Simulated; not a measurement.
# Run report: Ti₁₆SO₃₁ (charge −1), single-point calculation (part 3 of 3)

Continued. System: Ti₁₆SO₃₁ (defect cell, 48 atoms in the cell, total charge −1). Method: DFT PBE, scalar-relativistic, plane waves, PAW, spin-polarised; cutoff 420 eV, 2×2×2 k-mesh, Gaussian smearing of 0.05 eV, collinear spins. The structure derives from an entry of the Crystallography Open Database.

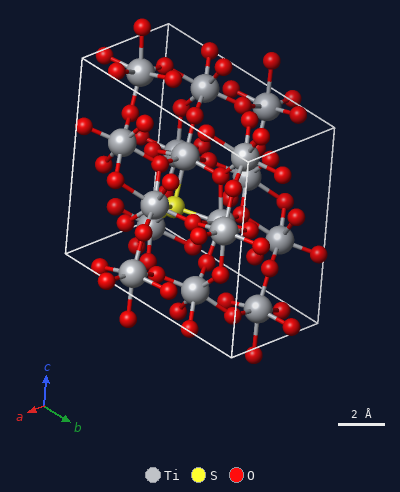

Fig. 1: The structure (ball-and-stick view of the cell of the calculation, seen slightly off an axis; bonded neighbours outside the cell are drawn too). An atom can appear more than once, as a periodic image.

The input:
```yaml
crystal:
  lattice:
    - [-4.515, 5.497, 4.939]
    - [4.515, -5.497, 4.939]
    - [4.515, 5.497, -4.939]
  atoms:
    - { symbol: Ti, position: [0.1758872187, 0.0831166849, 0.0398764914], spin: 0.2 }
    - { symbol: Ti, position: [0.7130501207, 0.623298743, 0.0938702903] }
    - { symbol: Ti, position: [0.7186965019, 0.1361209918, 0.5906269163] }
    - { symbol: Ti, position: [0.2049963538, 0.6216748176, 0.5849894088] }
    - { symbol: Ti, position: [0.0423304995, 0.135481941, 0.4159608443] }
    - { symbol: Ti, position: [0.5476949732, 0.659098168, 0.426916241], spin: 0.2 }
    - { symbol: Ti, position: [0.5354472647, 0.1184134837, 0.9079416685] }
    - { symbol: Ti, position: [0.0309054555, 0.6179750653, 0.9091359988] }
    - { symbol: Ti, position: [0.7700589901, 0.3768096216, 0.4087947312] }
    - { symbol: Ti, position: [0.2891936219, 0.8803394453, 0.4130960949] }
    - { symbol: Ti, position: [0.2855915507, 0.3759289308, 0.9192621009] }
    - { symbol: Ti, position: [0.7788794925, 0.8749048651, 0.9197523269] }
    - { symbol: Ti, position: [0.9634863667, 0.3772900635, 0.0933539473] }
    - { symbol: Ti, position: [0.4571950743, 0.8699290606, 0.0848656453] }
    - { symbol: Ti, position: [0.4745310008, 0.3868466357, 0.6115343879], spin: 0.2 }
    - { symbol: Ti, position: [0.9683791862, 0.8805693125, 0.5785648117] }
    - { symbol: S, position: [0.4348078458, 0.3279552256, 0.3137078804], spin: 0.2 }
    - { symbol: O, position: [0.9067622707, 0.8526812181, 0.3287607786] }
    - { symbol: O, position: [0.9051446692, 0.3452501133, 0.8325685579] }
    - { symbol: O, position: [0.3989886843, 0.8402933006, 0.8223995814] }
    - { symbol: O, position: [0.0173361026, 0.0705270468, 0.1703091716] }
    - { symbol: O, position: [0.51949375, 0.5834407451, 0.1794027946] }
    - { symbol: O, position: [0.5220456416, 0.0745666502, 0.6733580464] }
    - { symbol: O, position: [0.0156263944, 0.5742995875, 0.6730593165] }
    - { symbol: O, position: [0.8509005893, 0.179490211, 0.4445282549] }
    - { symbol: O, position: [0.3455538273, 0.6744946426, 0.4424146307] }
    - { symbol: O, position: [0.3414411081, 0.1625043616, 0.9302851049] }
    - { symbol: O, position: [0.8454930833, 0.6729137972, 0.946589998] }
    - { symbol: O, position: [0.729653689, 0.4023176952, 0.0591116561] }
    - { symbol: O, position: [0.2272178324, 0.8951381559, 0.0489893748] }
    - { symbol: O, position: [0.2377879483, 0.4092426729, 0.5579246113] }
    - { symbol: O, position: [0.7447049629, 0.9217577027, 0.5648673585] }
    - { symbol: O, position: [0.606678958, 0.140754069, 0.1627822783] }
    - { symbol: O, position: [0.098360799, 0.6553127215, 0.1754631644] }
    - { symbol: O, position: [0.1032040109, 0.1641954243, 0.6750013317] }
    - { symbol: O, position: [0.5993138762, 0.6592250299, 0.6774093978] }
    - { symbol: O, position: [0.9762699664, 0.4249954193, 0.328569675] }
    - { symbol: O, position: [0.4833675592, 0.9291676233, 0.3276921094] }
    - { symbol: O, position: [0.482783384, 0.425895536, 0.8409977148] }
    - { symbol: O, position: [0.9651372962, 0.9110343807, 0.8112129762] }
    - { symbol: O, position: [0.1481369652, 0.3192837841, 0.0559826315] }
    - { symbol: O, position: [0.6481369285, 0.8197173888, 0.0570752312] }
    - { symbol: O, position: [0.6679711165, 0.3386338496, 0.580067926] }
    - { symbol: O, position: [0.1552702223, 0.8278597749, 0.5573366239] }
    - { symbol: O, position: [0.2746553333, 0.1020352488, 0.4544578826] }
    - { symbol: O, position: [0.783319862, 0.6114778101, 0.4450596954] }
    - { symbol: O, position: [0.7705194652, 0.0943698479, 0.9424665778] }
    - { symbol: O, position: [0.2654827166, 0.5911944091, 0.9424106457] }
magnetization:
  spin_polarized: true
total_charge: -1
basis:
  ecutwfc: 420
  fft_grid_basis: typed
kpoints:
  mp_grid: { grid: [2, 2, 2] }
hamiltonian:
  xc: pbe
  pseudopotentials: { kind: paw }
scf:
  occupations: { method: gaussian, width: 0.05 }
output:
  forces: true
  stress: false
  eigenvalues: true
  bader: true
  write_density: true
  volumetric_format: npy
  populations: true
```

Launch command:
```bash
dft run input.yaml --threads 4 --pin off --max-ram 10240MiB --backend cpu --events-out ev --progress --plain --runs-dir out
```

Summary:

```tsv
quantity	value
outcome	converged
electrons treated	385
free energy	−58538.5161 eV
Fermi energy	12.113 eV
gap on the k-point mesh	none (metallic)
net moment of the cell	0.76 μB
integrated absolute moment	0.94 μB
largest force (length of the vector)	0.369 eV/Å
hardware	4 threads of AMD EPYC (Zen 3), 32 GiB of memory available, shared host
wall time	4.3 min (CPU time 17 min)
peak memory	3.4 GiB
```

Notes:

The cell is charged and computed with a neutralising background, so its energy and pressure depend on the cell and aren't those of a real crystal.
